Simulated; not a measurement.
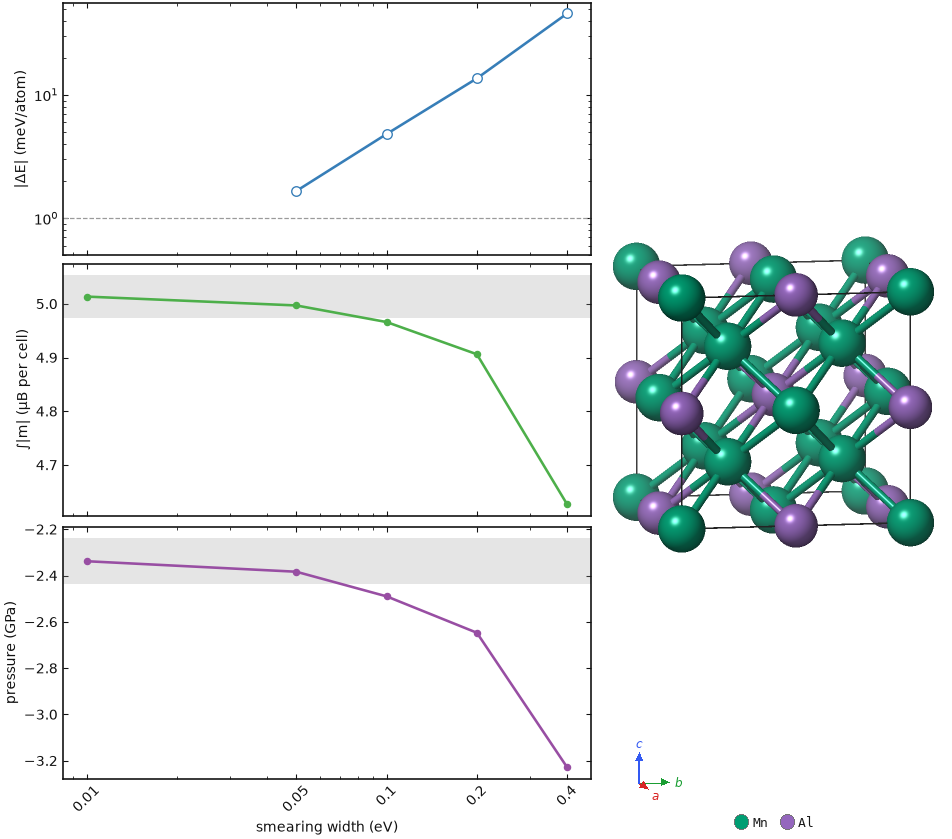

Beside the plot: the structure in its conventional cell.

One cell, run at 5 values of the smearing width.
- system: Mn₃Al (Fm-3m, 4 atoms in the cell)
- method: unnamed code, DFT PBEsol, scalar-relativistic, plane waves, PAW; cutoff 420 eV, 6×6×6 k-mesh, collinear spins, Gaussian smearing
ΔE is the free energy less its value at the smallest setting, 0.01 eV.
Dashed lines or grey bands mark the tolerance: 1 meV/atom, 0.04 μB per cell and 0.1 GPa.
On logarithmic panels, open markers lie below the reference value and filled ones above.

Question: From which setting is the free energy converged to 1 meV/atom?

Answer: The free energy at the last setting but one, 0.05 eV, is still more than 1 meV/atom from the smallest setting's value, so the scan doesn't show it converged. It is off by 46 meV/atom at 0.4 eV, 4.8 meV/atom at 0.1 eV and 1.7 meV/atom at 0.05 eV (always below it). The free energy falls with the width because it holds the −TS term of the fractional occupations.

Question: How does the absolute moment ∫|m| behave (tolerance 0.04 μB per cell)?

Answer: The absolute moment ∫|m| is within 0.04 μB per cell of the smallest setting's value from 0.05 eV down. It is 4.63 μB per cell at 0.4 eV, 4.91 μB per cell at 0.2 eV, 4.97 μB per cell at 0.1 eV and 5.01 μB per cell at 0.01 eV.

Question: And the pressure, to 0.1 GPa?

Answer: The pressure is within 0.1 GPa of the smallest setting's value from 0.05 eV down. It is −3.23 GPa at 0.4 eV, −2.65 GPa at 0.2 eV, −2.49 GPa at 0.1 eV and −2.34 GPa at 0.01 eV.

Cost: 5 timed runs behind this (PBEsol single point; inputs of 4 atoms) took 13 to 17 s of wall time each (median 16 s), on one thread of AMD EPYC (Zen 3). Launch command: `dft run input.yaml --threads 1 --pin off --max-ram 2560MiB --backend cpu --events-out ev --progress --plain --runs-dir out`. The hosts were shared, and the program was a development build.
